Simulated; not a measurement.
HgO: several calculations on one system

### Relaxation

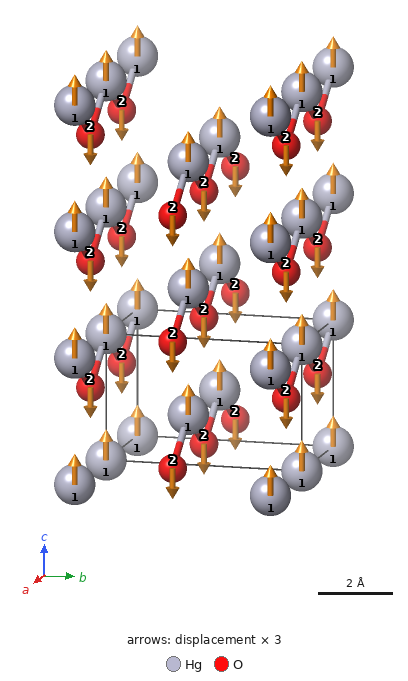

This is a relaxation of a crystal of HgO (set up in Imm2) (coarse preliminary run). The starting structure is drawn; orange arrows show the displacements (the part carried along by the change of the cell is left out), magnified 3 times.

Style: ball-and-stick. Shown: the conventional cell (2 times the calculation's cell), repeated 2 × 1 × 3 with one cell outlined, slightly off an axis. Lengths and directions refer to the drawn axes.

Computed with DFT PBEsol, scalar-relativistic, plane waves, PAW.

Input
```yaml
crystal:
  lattice:
    - [-1.6555, 2.763, 1.763]
    - [1.6555, -2.763, 1.763]
    - [1.6555, 2.763, -1.763]
  atoms:
    - { symbol: Hg, position: [0.0, 0.0, 0.0] }
    - { symbol: O, position: [0.67, 0.17, 0.5] }
basis:
  ecutwfc: 420
kpoints:
  mp_grid: { grid: [8, 8, 8] }
hamiltonian:
  xc: pbesol
scf:
  occupations: { method: gaussian, width: 0.1 }
output:
  forces: true
  stress: true
  eigenvalues: true
relax:
  adjacent_minimum: "off"
  f_tol: 0.05
  max_steps: 80
  cell: { stress_tol: 0.5 }
```

Run as
```bash
dft run input.yaml --threads 1 --pin off --max-ram 1331MiB --backend cpu --events-out ev --progress --plain --runs-dir out
```

### What did the optimiser do to the structure, and how much energy did it gain?

The energy falls by 325 meV per atom in 7 accepted moves (9 points after the start). The largest force component goes from 1.8 to 0.0058 eV/Å. The pressure goes from 8.61 to 0.02 GPa. At 2 points the geometry stayed and the basis and grid were re-selected for the new cell (energy shift of 2.4 meV per atom at most each time). The largest moves relative to the cell, 0.29 Å, are those of Hg1 and O2. Hg1 goes along +c. Largest moves by element: Hg 0.29 Å, O 0.29 Å. The drawn cell changes as follows: a 3.311 → 3.378 Å (+2.0 %), b 5.526 → 4.969 Å (−10.1 %), c 3.526 → 3.367 Å (−4.5 %); the volume changes by −12.4 %. Near-neighbour distances that change, for instance: Hg1–O2 2.885 → 2.383 Å, Hg1–O2 (another image) 2.024 → 2.386 Å, Hg1–O2 (another image) 2.827 → 2.484 Å. New near contacts form: Hg1–O2 (2.88 → 2.38 Å). Among the angles between lasting bonds that change: O2–Hg1–O2 109.8° → 90.1°, Hg1–O2–Hg1 109.8° → 90.1°. The space group (tolerance 0.01 Å) goes from Imm2 (No. 44) to Immm (No. 71).

### Relaxation

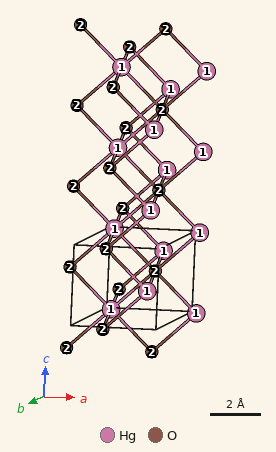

Starting structure of solid HgO (set up in Imm2). Style: ball-and-stick. Shown: the cell of the calculation, repeated 1 × 1 × 3 with one cell outlined, from a free direction.

Computed with DFT PBEsol, scalar-relativistic, plane waves, PAW.

Input
```yaml
crystal:
  lattice:
    - [-1.6888340615, 2.4843709193, 1.6834562892]
    - [1.6888340615, -2.4843709193, 1.6834562892]
    - [1.6888340615, 2.4843709193, -1.6834562892]
  atoms:
    - { symbol: Hg, position: [0.0852732688, 0.0852732688, 0.0] }
    - { symbol: O, position: [0.5847267312, 0.0847267312, 0.5] }
basis:
  ecutwfc: 420
kpoints:
  mp_grid: { grid: [18, 18, 18] }
hamiltonian:
  xc: pbesol
scf:
  occupations: { method: gaussian, width: 0.1 }
output:
  forces: true
  stress: true
  eigenvalues: true
relax:
  adjacent_minimum: "off"
  f_tol: 0.005
  max_steps: 80
  cell: { stress_tol: 0.05 }
```

Command:
```bash
dft run input.yaml --threads 1 --pin off --max-ram 1331MiB --backend cpu --events-out ev --progress --plain --runs-dir out
```

### What does the optimiser find from here?

Over 3 accepted moves (4 points after the start) the energy falls by 0.1 meV per cell of the calculation. The largest force component goes from 0.0058 to under 0.0001 eV/Å. Pressure: 0.07 GPa at the start and −0.01 GPa at the end. The SCF was repeated once at an unchanged geometry on a basis and grid sized afresh for the cell, which shifted the energy by less than 0.05 meV per cell of the calculation at most. The atoms keep their places relative to the cell (all moves are under 0.005 Å). The drawn cell changes at constant volume: a = b = c 3.444 → 3.439 Å (−0.1 %), α 121.3° → 121.1°, β 87.7° → 88.0°, γ 121.5° → 121.1°. Some distances before and after: Hg1–O2 2.484 → 2.474 Å, Hg1–O2 (another image) 2.383 → 2.390 Å. The space group (tolerance 0.01 Å) goes from Immm (No. 71) to I4/mmm (No. 139).

Step by step:

```csv
step,"E − E(0), meV/atom","largest force component, eV/Å","pressure, GPa","volume, Å³/atom",note
0,0.00,0.0058,0.07,14.127,
1,0.00,0.0037,-0.02,14.134,
2,-0.08,0.0025,0.15,14.113,
3,-0.06,0.0000,-0.01,14.127,
4,-0.06,0.0000,-0.01,14.127,"same geometry, new basis"
```

### A change

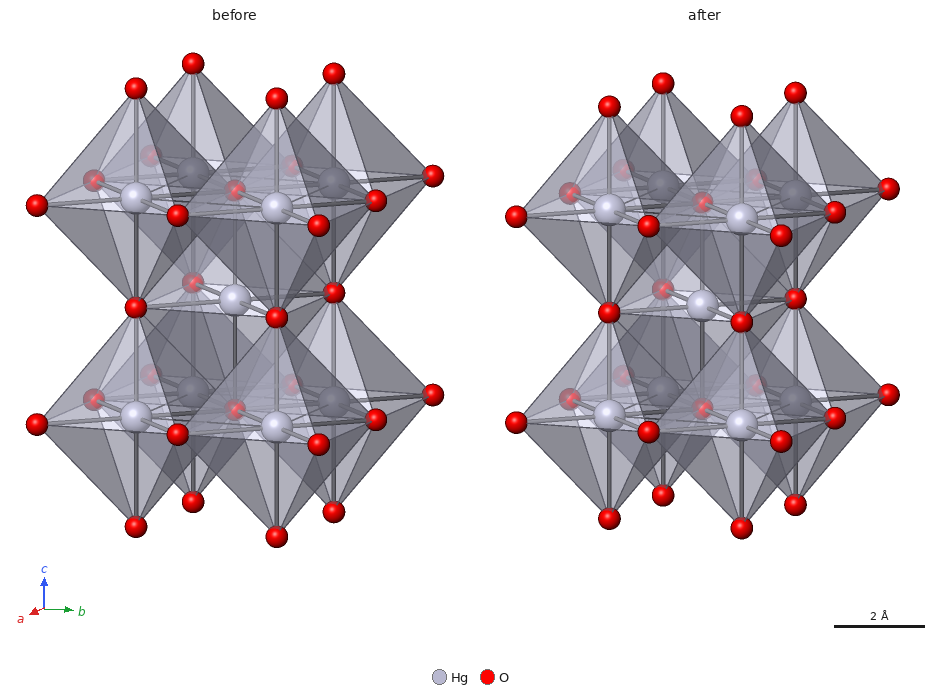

Left: solid HgO (set up in I4/mmm). Right: the same structure after one change, at the same scale. Style: polyhedral. Shown: the cell of the calculation, slightly off an axis.

These are results of an electronic-structure code, DFT PBEsol, scalar-relativistic, plane waves, PAW, not measurements. Settings: plane-wave cutoff 420 eV; k-point mesh 12 × 12 × 8; occupations gaussian; smearing width 0.1 eV; no spin polarisation.

Question: Which change leads from the left to the right?

Answer: Equal strain along all axes, −6.0 %, is applied. Symmetry leaves the atoms no freedom, so this is a single point.

Question: And its effect?

Answer: Among the bonded contacts that change: Hg–O 2.474 → 2.325 Å, Hg–O 2.390 → 2.246 Å. The space group stays I4/mmm (No. 139). It costs 248 meV per atom. The pressure goes from 0.0 to 39.9 GPa. The principal stresses (compression positive) are 37.1 GPa along c and 41.2 GPa across it. All forces vanish by symmetry.

Wall time of the runs, where recorded: PBEsol single point (2 runs, 4 atoms), 7.4 to 11 s each on one thread (processor not recorded); PBEsol cell relaxation (2 runs, 2 atoms), 44 s to 2.9 min each on one thread of Arm Neoverse V2. The times give a sense of scale, and aren't a controlled comparison. Some hosts were shared, so the times are rough. The program was a development build.
